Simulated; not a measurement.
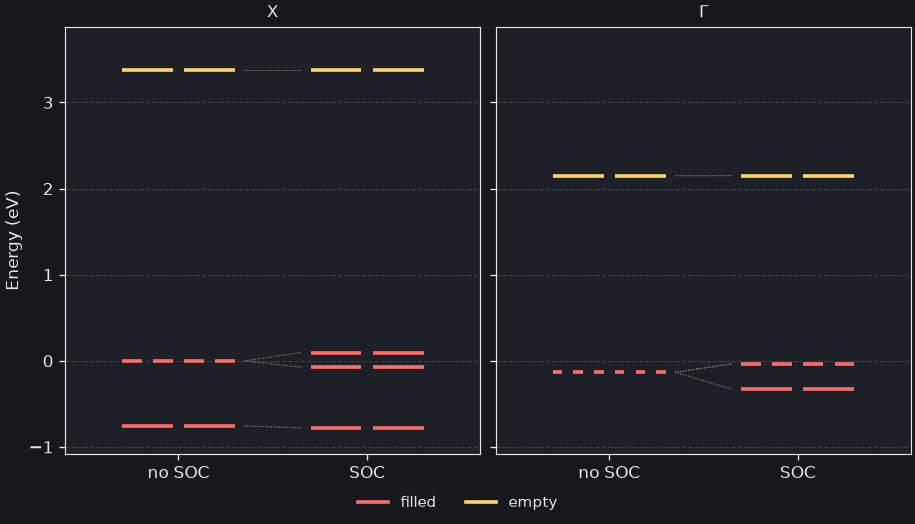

Levels at X and Γ, each bar one state with spin counted. Zero is the valence top without spin-orbit coupling, and the two sets are aligned on the mean of the six top valence states at X.

System: antifluorite-type K$_{2}$Se, space group Fm-3m, 3 atoms in the primitive cell, relaxed with r2SCAN; cubic a = 7.681 Å. Run without spin-orbit coupling: PBE, built-in PAW set, 6×6×6 k mesh, 420 eV cutoff, Fermi-Dirac smearing of 0.02 eV. Run with it: PBE, built-in PAW set, 6×6×6 k mesh, 420 eV cutoff, fixed occupations. Neither carries moments.

Question: How does spin-orbit coupling change the valence top at X?

Answer: Without it a twofold level lies 0.756 eV above a single one. The coupling mixes them into three pairs, the lower two 0.170 and 0.874 eV under the top one.

Question: What happens to the direct gaps?

Answer: The vertical gap goes from 3.37 to 3.28 eV at X and from 2.28 to 2.19 eV at Γ.

Question: And the smallest gap over all k points computed?

Answer: It narrows from 2.15 eV (valence top at X, conduction bottom at Γ) to 2.05 eV.

LDA, GGA and most meta-GGA functionals understate gaps.

Of two timed runs behind this (inputs of 3 atoms), the shorter took 5 s of wall time and the longer 18 s, on 2 threads of Arm Neoverse N1. For example: PBE band structure, 5 s. Launch command: `dft run input.yaml --threads 2 --pin off --max-ram 2211MiB --backend cpu --events-out ev --progress --plain --runs-dir out`. The hosts were shared, and the program was a development build.
